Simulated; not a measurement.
## Run report: Zn₂SeS, band-structure calculation

- system: Zn₂SeS (P-4m2, 4 atoms in the cell)
- method: DFT, PBE, plane waves, PAW, no spin polarisation

The structure derives from a Materials Project entry. The geometry comes from this level: r2SCAN.

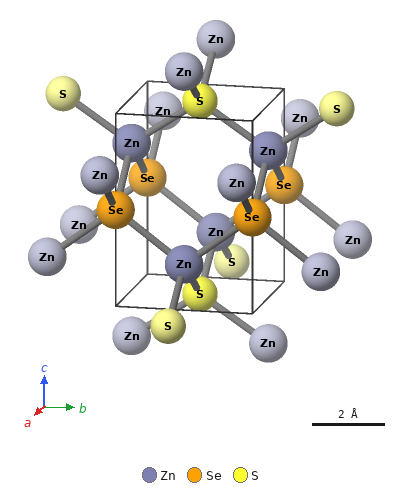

**Figure 1.** The structure (ball-and-stick view of the cell of the calculation, seen slightly off an axis; neighbours outside the cell are drawn fainter). Near neighbours in the crystal (not all of them lie inside the picture): Zn has 2 S at 2.35 Å and 2 Se at 2.43 Å; Se has 4 Zn at 2.43 Å; S has 4 Zn at 2.35 Å.

Summary

```tsv
quantity	value
outcome	converged
space group (tolerance 0.01 Å)	P-4m2 (115)
electrons treated	46
free energy	−13012.2084 eV
Fermi energy	7.266 eV
gap on the k-point mesh	1.62 eV
pressure	2.25 GPa
largest force (length of the vector)	0.022 eV/Å
hardware	2 threads of Intel Xeon (Sapphire Rapids), 64 GiB of memory available, shared host
wall time	6 s (CPU time 12 s)
peak memory	0.44 GiB
```

Input file
```yaml
crystal:
  lattice:
    - [3.9090792093, 0.0, 0.0]
    - [0.0, 3.9090792093, 0.0]
    - [0.0, 0.0, 5.5226479083]
  atoms:
    - { symbol: Zn, position: [0.5, 0.0, 0.7629112393] }
    - { symbol: Zn, position: [0.0, 0.5, 0.2370887607] }
    - { symbol: Se, position: [0.0, 0.0, 0.5] }
    - { symbol: S, position: [0.5, 0.5, 0.0] }
kpoints:
  mp_grid: { grid: [6, 6, 6] }
  band_path:
    path:
      - [[0.0, 0.0, 0.0], [0.0, 0.5, 0.0], [0.5, 0.5, -4.28037418943e-33], [0.0, 0.0, 0.0], [-3.270558001895e-51, 0.0, 0.5], [-3.270558001895e-51, 0.5, 0.5], [0.5, 0.5, 0.5], [-3.270558001895e-51, 0.0, 0.5]]
      - [[0.0, 0.5, 0.0], [-3.270558001895e-51, 0.5, 0.5]]
      - [[0.5, 0.5, -4.28037418943e-33], [0.5, 0.5, 0.5]]
    npoints: 10
hamiltonian:
  xc: pbe
scf:
  occupations: { method: fermi_dirac, width: 0.02 }
  n_extra_bands: 5
output:
  forces: true
  stress: true
  eigenvalues: true
```

Launched with:
```bash
dft run input.yaml --threads 2 --pin off --max-ram 2211MiB --backend cpu --events-out ev --progress --plain --runs-dir out
```

The program's output
```
scf.n_extra_bands = 5 over 23 filled bands (N_el = 46.0): the run solves 28 bands
Engine: dft, x86_64-unknown-linux-gnu
Pseudopotentials: kind: paw
Pseudopotential: Zn, paw, valence charge 12, recommended cutoff 420 eV (normal), Zn.paw
Pseudopotential: Se, paw, valence charge 16, recommended cutoff 420 eV (normal), Se.paw
Pseudopotential: S, paw, valence charge 6, recommended cutoff 420 eV (normal), S.paw
Functional definition: PBE
  parameter kappa = 0.804
  parameter beta = 0.06672455060314922
  exchange = pbe_x(kappa = kappa, mu = beta*pi^2/3)
  correlation = pbe_c(beta = beta)
Crystal: 4 atoms, lattice volume = 84.391 Å³
Basis set: ecut = 420 eV, 1675 PW (Γ), exchange–correlation on 54×54×80 points (8 copies of the dense FFT grid, shifted against one another)
Bands: 28, of which v1, the nominal top of the filled ones, is band 23 counted from 1 (22 counted from 0)
Symmetry: 8 space group operations
Space group: P-4m2 (ITA 115), of the structure as read, at distance tolerance 4.4e-5 Å
k-points: 40 of 216 (time reversal used)
Non-local potential: Zn, projectors of the file, l = 0: 2, l = 1: 2, l = 2: 3, l = 3: 1
Non-local potential: Se, projectors of the file, l = 0: 2, l = 1: 2, l = 2: 3, l = 3: 1
Non-local potential: S, projectors of the file, l = 0: 2, l = 1: 2, l = 2: 2
PAW form: soft (Blöchl's): semilocal exchange-correlation on the pseudo side does not see the compensation charge
PAW one-centre angular grid: Zn, 590 points (default); XC on 64 Gauss nodes
PAW one-centre angular grid: Se, 590 points (default); XC on 64 Gauss nodes
PAW one-centre angular grid: S, 110 points (default); XC on 64 Gauss nodes
Initial density: superposition of atomic densities (neutral atoms: chi_scale 0, normalization atom), corrected by the library's trained network
Initial wavefunctions: pseudopotential atomic-orbital guess
Functional: x = pbe(κ = 0.804, μ = 0.2195149727645171), c = pbe(β = 0.06672455060314922)
SCF iter   1: F=—  HF=-13012.208511 eV  |F-HF|=—  |Δ(HF+E_count)|=         —  Δρ=6.69e-4  dr2=5.00e-4  ethr=1.77e-3  ⟨swp⟩=6.3  Hψ=5355  notcnv=0
preconditioner: auto → Resta (q_TF=auto, 2.466 Å⁻¹)  ε∞=5.9  [insulator: Δε(μ)=1.610 eV  Ē_g=10.951 eV  σ=0.020 eV  W_gap=1.00  n_scr=20 (ndim 8)  ℏωp=24.3 eV  f_vac=0.070  D(μ)=0.00/eV (n_scr^D=0)  ε∞_Penn≈5.9]
SCF iter   2: F=—  HF=-13012.208397 eV  |F-HF|=—  |Δ(HF+E_count)|=   1.14e-4  Δρ=4.80e-4  dr2=2.49e-4  ethr=1.09e-6  ⟨swp⟩=2.0  Hψ=2375  notcnv=0  defer=7
SCF iter   3: F=—  HF=-13012.208466 eV  |F-HF|=—  |Δ(HF+E_count)|=   6.83e-5  Δρ=3.10e-4  dr2=4.44e-5  ethr=5.41e-7  ⟨swp⟩=2.0  Hψ=2007  notcnv=0  defer=7
SCF iter   4: F=—  HF=-13012.208431 eV  |F-HF|=—  |Δ(HF+E_count)|=   3.48e-5  Δρ=1.11e-4  dr2=1.23e-5  ethr=9.66e-8  ⟨swp⟩=2.0  Hψ=2000  notcnv=0  defer=7
SCF iter   5: F=—  HF=-13012.208359 eV  |F-HF|=—  |Δ(HF+E_count)|=   7.21e-5  Δρ=6.19e-5  dr2=3.41e-6  ethr=2.67e-8  ⟨swp⟩=2.0  Hψ=2000  notcnv=0  defer=7
SCF iter   6: F=—  HF=-13012.208359 eV  |F-HF|=—  |Δ(HF+E_count)|=   4.70e-7  Δρ=2.06e-5  dr2=8.08e-7  ethr=7.41e-9  ⟨swp⟩=2.0  Hψ=2000  notcnv=0  defer=7
SCF iter   7: F=-13012.208360 eV  HF=-13012.208360 eV  |F-HF|=7.08e-8  |Δ(HF+E_count)|=   6.15e-7  Δρ=6.89e-6  dr2=7.39e-8  ethr=2.17e-10  ⟨swp⟩=6.5  Hψ=5698  notcnv=0
SCF 1 converged in 7 iterations: F = -13012.208360 eV  dr2 = 7.39e-8
  greatest PAW one-centre occupation: 1.000 electrons in one spin orbital (limit 2), on the Se atom at site 2 (counted from 0), in its partial waves of l = 2
```

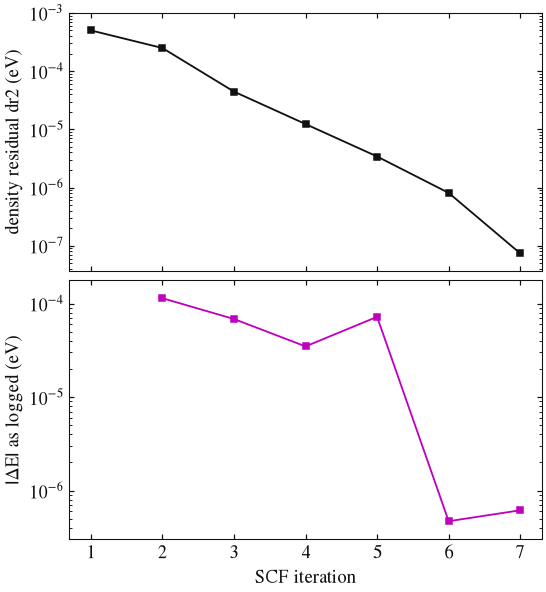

**Figure 2.** Convergence of the self-consistent field: density residual dr2 and size of the energy change against the SCF iteration. The residual falls at every step.

```
NSCF: frozen V_eff on 93 k-points
SCF converged after 7 iterations
Free energy (F): -13012.208360 eV
Harris-Foulkes:  -13012.208360 eV  (|F-HF|=7.08e-8)
Internal energy: -13012.208360 eV  (E = F + TS)
E sigma→0 (E₀):  -13012.208360 eV
Fermi energy:    7.265718 eV
--- Per-component energies (eV) ---
  E_band       = -374.594967
  E_kinetic    = 488.733344
  E_local      = -6583.516485  (includes V_loc(G=0)·N_el)
  E_nonlocal   = 660.934864
  E_hartree    = 2964.696797
  E_xc         = -476.077644
  E_vxc        = -290.078381  (∫ρ·V_xc dr)
  E_paw        = -6167.662810  (= ΣΔE_a)
  E_vpaw       = -580.061746  (= ΣTr[D̂ρ^β])
  E_aug_tail   = -0.001258  (compensation charges beyond the density's cutoff)
  E_ewald      = -3899.315169
  E_smearing   = -0.000000  (= −TS)
  E_closure    = 0.000000  (closes the sum)
  Σ components = -13012.208360   (vs F -13012.208360, Δ=0.00e0)
--- Forces (eV/Å), atoms counted from 1 ---
  atom   1  Zn    -0.00000000     0.00000000     0.02235617
  atom   2  Zn    -0.00000000     0.00000000    -0.02235617
  atom   3  Se     0.00000000    -0.00000000    -0.00000000
  atom   4  S      0.00000000    -0.00000000    -0.00000000
  max |Σ_I F_I| component: 1.61e-16 eV/Å
--- Stress (GPa, compression-positive) ---
        2.243513       0.000000       0.000000
        0.000000       2.243513      -0.000000
        0.000000      -0.000000       2.249989
  P = ⅓ Tr σ = 2.2457 GPa (22.457 kbar)
--- Band table (eV; the first three rows and the last of 40) ---
  k-point 0: bands = ["-40.2426", "-40.2426", "-40.2417", "-40.2310", "-40.2263", "-6.8331", "-5.6734", "-0.0932", "-0.0681", "-0.0681", "-0.0257", "0.2401", "0.2401", "0.3716", "0.3725", "0.4371", "0.5796", "1.7233", "4.1286", "4.1286", "6.3862", "6.4504", "6.4504", "8.0660", "9.6129", "10.1289", "12.4955", "12.4955"]
  k-point 1: bands = ["-40.2426", "-40.2426", "-40.2417", "-40.2310", "-40.2263", "-6.7670", "-5.7657", "-0.0981", "-0.0535", "-0.0535", "-0.0344", "0.2152", "0.2152", "0.3634", "0.3762", "0.4333", "0.4829", "2.0431", "4.2423", "4.2423", "5.7197", "6.2590", "6.2590", "8.7794", "9.7514", "10.2550", "12.1551", "12.7954"]
  k-point 2: bands = ["-40.2426", "-40.2426", "-40.2417", "-40.2310", "-40.2263", "-6.5794", "-6.0046", "-0.1093", "-0.0555", "-0.0130", "-0.0130", "0.1545", "0.1545", "0.3375", "0.3858", "0.3859", "0.4236", "2.7626", "4.5450", "4.5450", "4.6755", "5.8147", "5.8147", "9.7897", "10.2226", "10.5318", "11.4355", "13.5838"]
  k-point 39: bands = ["-40.2428", "-40.2428", "-40.2415", "-40.2304", "-40.2264", "-5.7040", "-5.6285", "0.0506", "0.0506", "0.1580", "0.2141", "0.3334", "0.3334", "0.3396", "0.3396", "0.7179", "0.7279", "1.7275", "1.7275", "3.5627", "3.6516", "3.6516", "3.7657", "11.9379", "12.0372", "12.1742", "12.1742", "13.8188"]
```

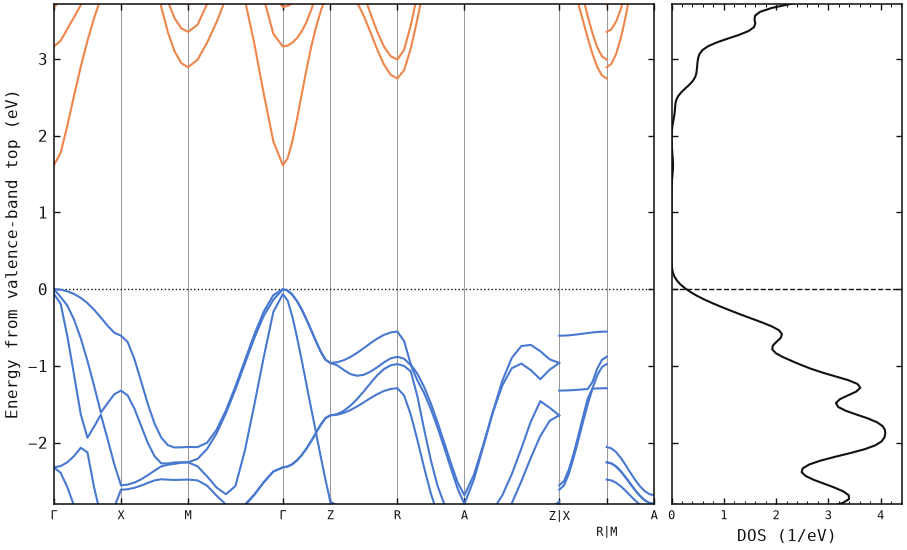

**Figure 3.** Band structure along Γ–X–M–Γ–Z–R–A–Z|X–R|M–A and density of states (the curve is built from the levels of the k mesh with Gaussians 0.3 eV wide, which also blur the band edges), with energies from the valence-band top. There is a gap of 1.62 eV on this path, direct, at Γ.
